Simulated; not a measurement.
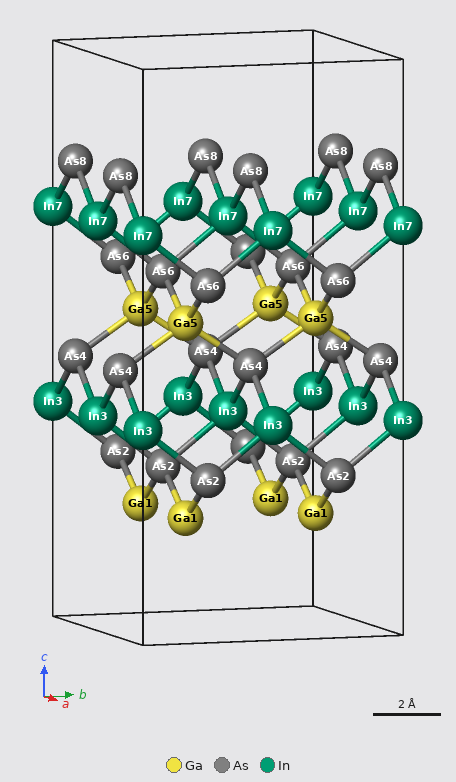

Figure 1. The input geometry (ball-and-stick view of the 2 × 2 repeat of the cell, with the vacuum cut short, seen slightly off an axis; atoms are numbered from 1 in the order of the input).

## Single-point calculation of InGaAs2

The run: single-point calculation of InGaAs2 (slab, 8 atoms in the cell). Method and program: DFT LDA, scalar-relativistic, plane waves, PAW, no spin polarisation.

The structure derives from a Materials Project entry. It belongs to a series of runs on one base structure; here: functional: lda. Figures and captions count atoms from 1; the log counts them from 0 in places.

The input
```yaml
crystal:
  lattice:
    - [4.1441162571, 0.0, 0.0]
    - [0.0, 4.1441162571, 0.0]
    - [0.0, 0.0, 25.4483622778]
  atoms:
    - { symbol: Ga, position: [0.5, 0.5, 0.2947144464] }
    - { symbol: As, position: [0.0, 0.5, 0.3481415934] }
    - { symbol: In, position: [0.0, 0.0, 0.4107140099] }
    - { symbol: As, position: [0.5, 0.0, 0.4732864265] }
    - { symbol: Ga, position: [0.5, 0.5, 0.5267135735] }
    - { symbol: As, position: [0.0, 0.5, 0.5801407205] }
    - { symbol: In, position: [0.0, 0.0, 0.6427131371] }
    - { symbol: As, position: [0.5, 0.0, 0.7052855536] }
basis:
  ecutwfc: 420
kpoints:
  mp_grid: { grid: [8, 8, 1] }
hamiltonian:
  xc: lda
scf:
  occupations: { method: gaussian, width: 0.1 }
output:
  forces: true
  stress: true
  eigenvalues: true
  write_density: true
  write_potential: true
  elf: true
  volumetric_format: npy
efield:
  axis: 3
  dipole_correction: true
  ramp_width: 0.04
```

Hardware: 1 thread of AMD EPYC (Zen 3), 32 GiB of memory available, shared host.

Run as:
```bash
dft run input.yaml --threads 1 --pin off --max-ram 2560MiB --backend cpu --events-out ev --progress --plain --runs-dir out
```

What the program printed
```
Engine: dft, x86_64-unknown-linux-gnu
Pseudopotentials: kind: paw
Pseudopotential: Ga, paw, valence charge 13, recommended cutoff 420 eV (normal), Ga.paw
Pseudopotential: As, paw, valence charge 15, recommended cutoff 420 eV (normal), As.paw
Pseudopotential: In, paw, valence charge 13, recommended cutoff 420 eV (normal), In.paw
Functional definition: SPW92
  exchange = slater_x
  correlation = pw_c
Crystal: 8 atoms, lattice volume = 437.043 Å³
Basis set: ecut = 420 eV, 8501 PW (Γ)
Bands: 68, of which v1, the nominal top of the filled ones, is band 56 counted from 1 (55 counted from 0)
Symmetry: 4 space group operations
Space group: Pmm2 (ITA 25), of the structure as read, at distance tolerance 7.6e-5 Å
k-points: 25 of 64
Non-local potential: Ga, projectors of the file, l = 0: 2, l = 1: 2, l = 2: 3, l = 3: 1
Non-local potential: As, projectors of the file, l = 0: 2, l = 1: 2, l = 2: 3, l = 3: 1
Non-local potential: In, projectors of the file, l = 0: 2, l = 1: 2, l = 2: 2, l = 3: 2
PAW form: soft (Blöchl's): semilocal exchange-correlation on the pseudo side does not see the compensation charge
PAW frozen core: Ga, regenerated for the run's functional, and the local potential with it (the file was generated under x = pbe(κ = 0.804, μ = 0.2195149727645171), c = pbe(β = 0.06672455060314922))
PAW frozen core: As, regenerated for the run's functional, and the local potential with it (the file was generated under x = pbe(κ = 0.804, μ = 0.2195149727645171), c = pbe(β = 0.06672455060314922))
PAW frozen core: In, regenerated for the run's functional, and the local potential with it (the file was generated under x = pbe(κ = 0.804, μ = 0.2195149727645171), c = pbe(β = 0.06672455060314922))
PAW one-centre angular grid: Ga, 590 points (default); XC on 64 Gauss nodes
PAW one-centre angular grid: As, 590 points (default); XC on 64 Gauss nodes
PAW one-centre angular grid: In, 590 points (default); XC on 64 Gauss nodes
Initial density: superposition of atomic densities (neutral atoms: chi_scale 0, normalization atom), corrected by the library's trained network
Initial wavefunctions: pseudopotential atomic-orbital guess
Functional: x = slater, c = lda
SCF iter   1: F=—  HF=-37421.240363 eV  |F-HF|=—  |Δ(HF+E_count)|=         —  Δρ=4.87e-3  dr2=2.06e-1  ethr=1.77e-3  p=-0.138 e·Å  D=-5.73e-2 V/Å  ΔV_dip=1.46 eV  dr2_dipole=7.26e-2  V_vac-E_F(+/−)=6.06/4.61 eV  ⟨swp⟩=7.0  Hψ=6889  notcnv=0  defer=19
efield: sawtooth ramp at fractional position 0.9800 (placed from the atoms, in the widest stretch of the axis that holds none; the zero of the levels goes with the place), width 0.0400; the density the first Hamiltonian is built on has a dipole p = -0.138 e·Å; the dipole correction subtracts the counter field D = -5.73e-2 V/Å, which shifts the + side's vacuum level by +1.46 eV against the − side's; the planar-averaged density in the ramp window peaks in size at 1.2e-5 e/Å³
preconditioner: auto → LDOS  [metal: Δε(μ)=0.016 eV  Ē_g=13.587 eV  σ=0.100 eV  W_gap=0.09  n_scr=80 (ndim 8)  ℏωp=15.1 eV  f_vac=0.489  D(μ)=6.35/eV (n_scr^D=32)  β→1.0]
SCF iter   2: F=—  HF=-37421.210146 eV  |F-HF|=—  |Δ(HF+E_count)|=   3.02e-2  Δρ=2.73e-3  dr2=3.45e-2  ethr=1.84e-4  p=-0.127 e·Å  D=-5.27e-2 V/Å  ΔV_dip=1.34 eV  dr2_dipole=5.74e-3  V_vac-E_F(+/−)=5.99/4.65 eV  ⟨swp⟩=2.0  Hψ=2800  notcnv=0  defer=134
SCF iter   3: F=—  HF=-37421.202708 eV  |F-HF|=—  |Δ(HF+E_count)|=   7.44e-3  Δρ=1.13e-3  dr2=1.43e-2  ethr=3.08e-5  p=-0.128 e·Å  D=-5.31e-2 V/Å  ΔV_dip=1.35 eV  dr2_dipole=3.69e-3  V_vac-E_F(+/−)=6.00/4.65 eV  ⟨swp⟩=2.4  Hψ=3063  notcnv=0  defer=134
SCF iter   4: F=—  HF=-37421.200545 eV  |F-HF|=—  |Δ(HF+E_count)|=   2.16e-3  Δρ=5.54e-4  dr2=4.98e-3  ethr=1.27e-5  p=-0.128 e·Å  D=-5.28e-2 V/Å  ΔV_dip=1.34 eV  dr2_dipole=5.95e-4  V_vac-E_F(+/−)=6.00/4.66 eV  ⟨swp⟩=2.0  Hψ=1869  notcnv=0  defer=134
SCF iter   5: F=—  HF=-37421.200037 eV  |F-HF|=—  |Δ(HF+E_count)|=   5.08e-4  Δρ=2.96e-4  dr2=2.15e-3  ethr=4.45e-6  p=-0.127 e·Å  D=-5.25e-2 V/Å  ΔV_dip=1.33 eV  dr2_dipole=4.77e-4  V_vac-E_F(+/−)=6.00/4.66 eV  ⟨swp⟩=2.0  Hψ=2422  notcnv=0  defer=134
SCF iter   6: F=—  HF=-37421.199703 eV  |F-HF|=—  |Δ(HF+E_count)|=   3.33e-4  Δρ=1.86e-4  dr2=5.86e-4  ethr=1.92e-6  p=-0.126 e·Å  D=-5.21e-2 V/Å  ΔV_dip=1.33 eV  dr2_dipole=3.07e-5  V_vac-E_F(+/−)=6.00/4.67 eV  ⟨swp⟩=2.0  Hψ=2468  notcnv=0  defer=134
SCF iter   7: F=—  HF=-37421.199617 eV  |F-HF|=—  |Δ(HF+E_count)|=   8.61e-5  Δρ=6.38e-5  dr2=9.82e-5  ethr=5.23e-7  p=-0.125 e·Å  D=-5.19e-2 V/Å  ΔV_dip=1.32 eV  dr2_dipole=3.09e-5  V_vac-E_F(+/−)=6.00/4.68 eV  ⟨swp⟩=2.0  Hψ=2425  notcnv=0  defer=134
SCF iter   8: F=—  HF=-37421.199697 eV  |F-HF|=—  |Δ(HF+E_count)|=   7.96e-5  Δρ=2.83e-5  dr2=1.63e-5  ethr=8.77e-8  p=-0.125 e·Å  D=-5.17e-2 V/Å  ΔV_dip=1.31 eV  dr2_dipole=3.76e-6  V_vac-E_F(+/−)=6.00/4.69 eV  ⟨swp⟩=2.0  Hψ=1799  notcnv=0  defer=133
SCF iter   9: F=—  HF=-37421.199698 eV  |F-HF|=—  |Δ(HF+E_count)|=   1.24e-6  Δρ=1.06e-5  dr2=1.10e-6  ethr=1.46e-8  p=-0.124 e·Å  D=-5.15e-2 V/Å  ΔV_dip=1.31 eV  dr2_dipole=4.63e-9  V_vac-E_F(+/−)=6.00/4.69 eV  ⟨swp⟩=2.0  Hψ=2719  notcnv=0  defer=133
SCF iter  10: F=—  HF=-37421.199698 eV  |F-HF|=—  |Δ(HF+E_count)|=   1.28e-7  Δρ=3.90e-6  dr2=2.39e-7  ethr=9.80e-10  p=-0.124 e·Å  D=-5.15e-2 V/Å  ΔV_dip=1.31 eV  dr2_dipole=2.78e-9  V_vac-E_F(+/−)=6.00/4.69 eV  ⟨swp⟩=2.0  Hψ=2743  notcnv=0  defer=133
SCF iter  11: F=-37421.199698 eV  HF=-37421.199698 eV  |F-HF|=1.07e-8  |Δ(HF+E_count)|=   4.36e-8  Δρ=1.84e-6  dr2=5.54e-8  ethr=8.93e-11  p=-0.124 e·Å  D=-5.14e-2 V/Å  ΔV_dip=1.31 eV  dr2_dipole=1.15e-9  V_vac-E_F(+/−)=6.00/4.69 eV  ⟨swp⟩=17.6  Hψ=12587  notcnv=0
SCF 1 converged in 11 iterations: F = -37421.199698 eV  dr2 = 5.54e-8
  greatest PAW one-centre occupation: 0.999 electrons in one spin orbital (limit 2), on the As atom at site 7 (counted from 0), in its partial waves of l = 2
```

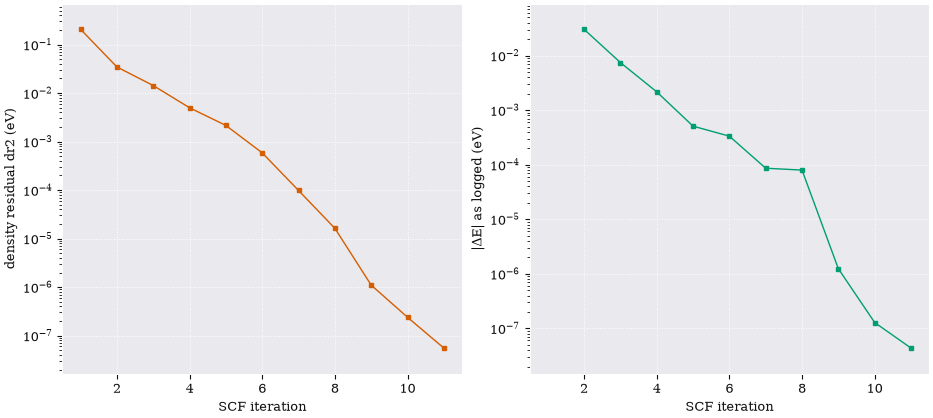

Figure 2. Convergence of the self-consistent field: density residual dr2 and size of the energy change against the SCF iteration. The residual falls at every step.

```
WARN: The output density's exchange-correlation potential varies sharply where the density is thin. Do not read a vacuum level from v_tot or v_xc, or from such a field of the output density. On a cell that repeats whose density bears no net charge and no dipole along the vacuum's axis use v_es (v_loc + v_h of the components); under efield.dipole_correction with no amplitude use v_es + v_field, which holds any external_charges[].barrier, or the levels of the report's work_function block, which leave it out; under a non-zero efield.amplitude the vacuum is tilted and has no level; on a cell that repeats and bears such a dipole with no correction it is tilted too, and efield.dipole_correction with no amplitude gives each side of its ramp a level where efield: is served; in a cell that repeats whose density bears a net charge (total_charge, or a fill off its count) it is curved and has none; of a slab under crystal.periodic whose density bears no net charge use v_es, which has a level on each side, short of where the two are joined; of another it falls or rises all the way out and has none; of a slab beside external_charges read slab_vacuum_level instead, which it has where they leave it neutral. The grid or the basis barely resolves most such structure, and the values can differ between equally converged runs; as a rule a tighter scf.convergence.dr2_threshold does not remove it. Where the density itself ripples (under the LDA too) a higher basis.ecutwfc lessens it. The files hold the spikes' plane waves up to the density's cutoff. Files: v_tot_of_output_density and the like, and their columns of v_z.tsv (output.write_potential); v_xc_of_output_density and the like, and their columns of v_comp_z.tsv (output.write_potential_components). Measured: with its Gaussian average of σ = 0.25 Å subtracted twice, the exchange-correlation potential is over 0.1 eV at 64 of the grid points where the equally averaged density (valence and model cores) is under 1e-3 e/Å³, and 0.163 eV at the most among them, at an averaged density of 3.9e-6 e/Å³. The input density's (outcome.potential() and, of a run that writes arrays, v_tot and v_xc) is over 0.1 eV, so measured, at 69 points of its own thin density, 0.162 eV at the most. See output.write_potential in the manual, Limitations
SCF converged after 11 iterations
Free energy (F): -37421.199698 eV
Harris-Foulkes:  -37421.199698 eV  (|F-HF|=1.07e-8)
Internal energy: -37421.164231 eV  (E = F + TS)
E sigma→0 (E₀):  -37421.181965 eV
Entropy (-TS):   -0.035467 eV (-4.433 meV/atom)
Fermi energy:    0.649810 eV
Dipole field:    D = -0.051464 V/Å  (p = -0.124298 e·Å, saw-weighted, corrected)
Work function:   Φ+ = 6.0006 eV   Φ− = 4.6909 eV
Levels:          The Fermi level and band energies are counted from a zero that moves with the ramp; work functions are not
--- Per-component energies (eV) ---
  E_band       = -2066.700987
  E_kinetic    = 1130.543806
  E_local      = -94571.762960  (includes V_loc(G=0)·N_el)
  E_nonlocal   = -1072.095574
  E_hartree    = 46798.616823
  E_xc         = -877.331505
  E_vxc        = -633.149581  (∫ρ·V_xc dr)
  E_paw        = -18865.647002  (= ΣΔE_a)
  E_vpaw       = -517.487610  (= ΣTr[D̂ρ^β])
  E_aug_tail   = -0.000173  (compensation charges beyond the density's cutoff)
  E_efield     = 0.003198  (sawtooth field / dipole correction)
  E_vefield    = -0.025125  (∫n·V_field dr)
  E_ewald      = 30024.182202
  E_core_change = 12.326953  (= ΣΔE_core)
  E_smearing   = -0.035467  (= −TS)
  E_closure    = 0.000000  (closes the sum)
  Σ components = -37421.199698   (vs F -37421.199698, Δ=0.00e0)
--- Forces (eV/Å), atoms counted from 1 ---
  atom   1  Ga     0.00000000     0.00000000    -0.27182044
  atom   2  As     0.00000000     0.00000000     0.25652080
  atom   3  In     0.00000000     0.00000000     0.27932952
  atom   4  As     0.00000000     0.00000000    -0.19825025
  atom   5  Ga     0.00000000     0.00000000     0.19599276
  atom   6  As     0.00000000     0.00000000    -0.34171110
  atom   7  In     0.00000000     0.00000000     0.19206419
  atom   8  As     0.00000000     0.00000000    -0.11225344
  max |Σ_I F_I| component: 1.28e-4 eV/Å
--- Stress (GPa, compression-positive) ---
       -1.210909       0.000000       0.000000
        0.000000      -0.771541       0.000000
        0.000000       0.000000      -0.191932
  P = ⅓ Tr σ = -0.7248 GPa (-7.248 kbar)
--- Band table (eV; the first three rows and the last of 25) ---
  k-point 0: bands = ["-34.8095", "-34.8066", "-34.7916", "-34.7620", "-34.7540", "-34.7280", "-34.7223", "-34.7157", "-34.7094", "-34.7055", "-34.4526", "-34.4504", "-34.4268", "-34.4236", "-34.4172", "-34.3560", "-34.3367", "-34.2906", "-34.2196", "-34.2068", "-14.3288", "-14.2397", "-14.2356", "-14.2314", "-14.2035", "-14.1800", "-14.1726", "-14.1559", "-14.1296", "-14.0978", "-13.9921", "-13.8686", "-13.8491", "-13.7931", "-13.7489", "-13.2408", "-13.1227", "-13.0859", "-13.0321", "-12.9823", "-11.4797", "-10.8789", "-10.0672", "-9.0902", "-5.4424", "-4.1276", "-2.5192", "-1.6829", "-1.6741", "-1.1999", "-0.8429", "-0.8117", "-0.0756", "0.0519", "0.7253", "0.8942", "1.6162", "2.0357", "2.2309", "2.4167", "2.7208", "3.2565", "3.6318", "4.1074", "4.1077", "4.7896", "5.2889", "5.8359"]
  k-point 1: bands = ["-34.8095", "-34.8065", "-34.7916", "-34.7619", "-34.7540", "-34.7280", "-34.7223", "-34.7157", "-34.7093", "-34.7055", "-34.4526", "-34.4504", "-34.4268", "-34.4236", "-34.4171", "-34.3559", "-34.3367", "-34.2906", "-34.2196", "-34.2068", "-14.3282", "-14.2403", "-14.2338", "-14.2320", "-14.2034", "-14.1797", "-14.1767", "-14.1556", "-14.1287", "-14.0989", "-13.9866", "-13.8787", "-13.8485", "-13.7910", "-13.7516", "-13.2386", "-13.1322", "-13.0853", "-13.0302", "-12.9851", "-11.3722", "-10.7896", "-10.0099", "-9.0797", "-5.3843", "-4.2502", "-2.8326", "-2.0330", "-1.6558", "-1.5935", "-1.1420", "-0.8959", "-0.0490", "0.2764", "0.6273", "0.7119", "1.2867", "2.1597", "2.3411", "2.7872", "3.1452", "3.5839", "3.7652", "3.8727", "4.7076", "4.8819", "5.3846", "5.5347"]
  k-point 2: bands = ["-34.8096", "-34.8064", "-34.7916", "-34.7618", "-34.7541", "-34.7280", "-34.7223", "-34.7158", "-34.7090", "-34.7056", "-34.4526", "-34.4503", "-34.4269", "-34.4237", "-34.4169", "-34.3557", "-34.3368", "-34.2907", "-34.2196", "-34.2068", "-14.3271", "-14.2417", "-14.2333", "-14.2311", "-14.2032", "-14.1845", "-14.1790", "-14.1549", "-14.1263", "-14.1018", "-13.9801", "-13.8954", "-13.8472", "-13.7853", "-13.7582", "-13.2435", "-13.1432", "-13.0840", "-13.0256", "-12.9920", "-11.0699", "-10.5551", "-9.8835", "-9.0762", "-5.2773", "-4.6441", "-3.5691", "-2.7972", "-2.3198", "-1.3455", "-1.0906", "-0.9896", "-0.0144", "0.0606", "0.4829", "0.6722", "0.6792", "1.9371", "2.4662", "2.6223", "3.4366", "3.5174", "4.8955", "4.9965", "5.1276", "5.3083", "5.7715", "5.8616"]
  k-point 24: bands = ["-34.8097", "-34.8060", "-34.7919", "-34.7607", "-34.7543", "-34.7282", "-34.7215", "-34.7160", "-34.7084", "-34.7059", "-34.4529", "-34.4495", "-34.4270", "-34.4239", "-34.4164", "-34.3551", "-34.3370", "-34.2908", "-34.2198", "-34.2062", "-14.2820", "-14.2778", "-14.2467", "-14.2435", "-14.2401", "-14.2043", "-14.1536", "-14.1428", "-14.1144", "-14.1131", "-13.9586", "-13.9357", "-13.7994", "-13.7930", "-13.7603", "-13.2456", "-13.2012", "-13.0439", "-13.0270", "-12.9866", "-9.6270", "-9.5144", "-9.2037", "-8.3789", "-6.0450", "-5.4047", "-5.3149", "-4.5957", "-2.4290", "-2.3079", "-2.2523", "-2.1924", "-1.8275", "-1.5361", "-0.1537", "-0.0123", "0.3653", "0.7824", "2.7406", "2.7500", "3.3603", "3.6096", "4.3055", "4.3871", "5.2162", "6.0628", "6.0628", "6.5492"]
```

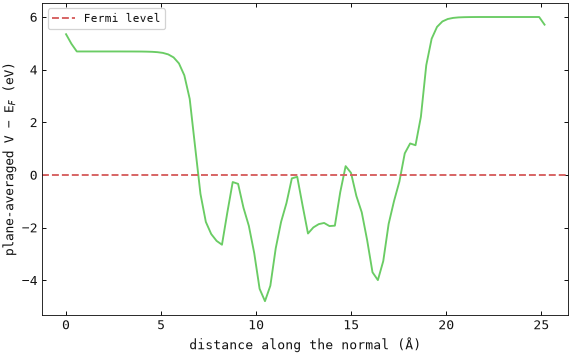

Figure 3. Plane average of the electrostatic potential energy of an electron across the cell, from the Fermi level. The vacuum level lies 6.00 eV above the Fermi level on the upper side and 4.69 eV on the lower.

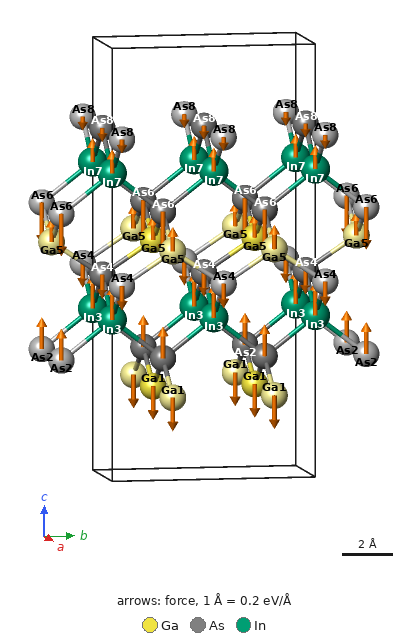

Figure 4. Forces on the atoms as orange arrows (ball-and-stick view of the 1 × 2 repeat of the cell, with the vacuum cut short, seen slightly off an axis; neighbours outside the cell are drawn fainter; atoms are numbered from 1 in the order of the input). The largest act on As6 (0.34 eV/Å); In3 (0.28 eV/Å); Ga1 (0.27 eV/Å); As2 (0.26 eV/Å), among others. The geometry is not a stationary point of this energy.

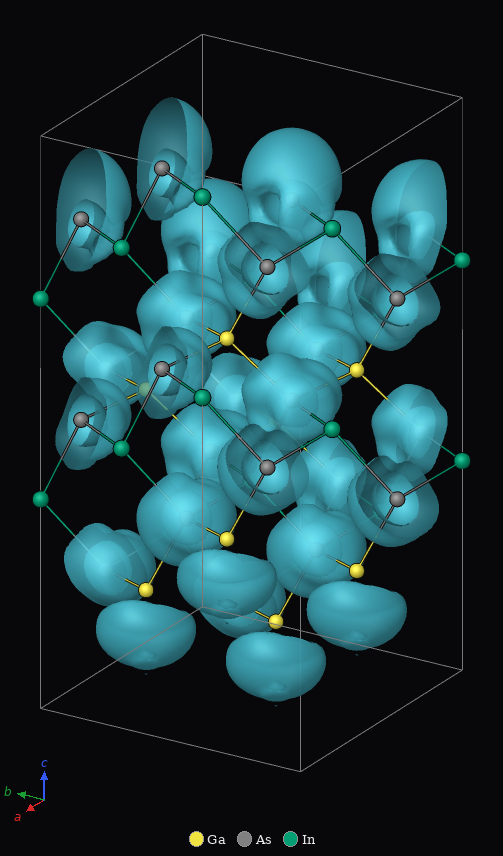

Figure 5. Isosurface of the electron localisation function at 0.6 (cyan), seen at an oblique angle. Only the valence region is drawn (cores and ρ < 0.01 e/Å³ removed). Sticks mark near contacts. Counts are for one cell; the picture repeats the cell along the surface. In–As (2.61 Å): the ELF peaks at about 0.75 between the atoms. The plotted fields are those of the smooth pseudo-waves, so they aren't physical inside the PAW spheres.

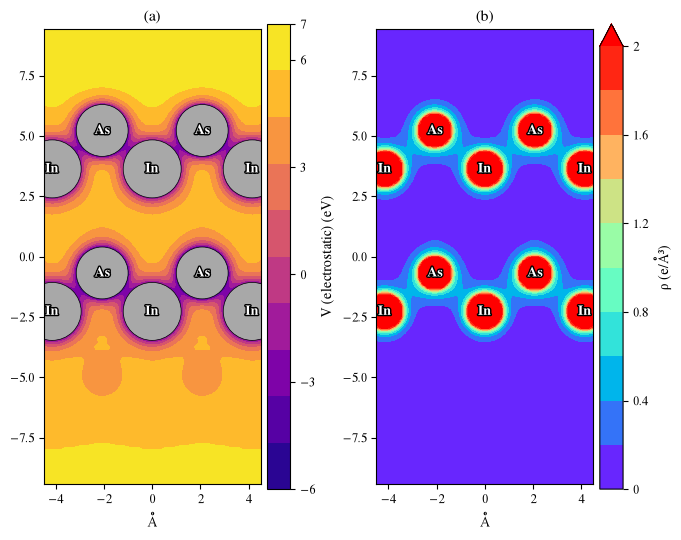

Figure 6. (a) electrostatic potential (local pseudopotential plus Hartree) felt by an electron; (b) valence electron density on the (010) plane of the calculation cell, a cut from vacuum to vacuum. Grey discs, where drawn, cover atomic cores. Atoms in the plane: In and As. In–As (2.61 Å): ρ is about 0.42 e/Å³ halfway. The density dies away to nearly zero in the vacuum.

Results in brief

```tsv
quantity	value
outcome	converged
electrons treated	112
free energy	−37421.1997 eV
work function, top face	6.00 eV
work function, bottom face	4.69 eV
Fermi energy	0.650 eV
gap on the k-point mesh	none (metallic)
work function (upper face)	6.00 eV
largest force (length of the vector)	0.342 eV/Å
wall time	83 s
peak memory	0.9 GiB
```

Warnings of the run: the exchange-correlation potential is rough where the density is thin.
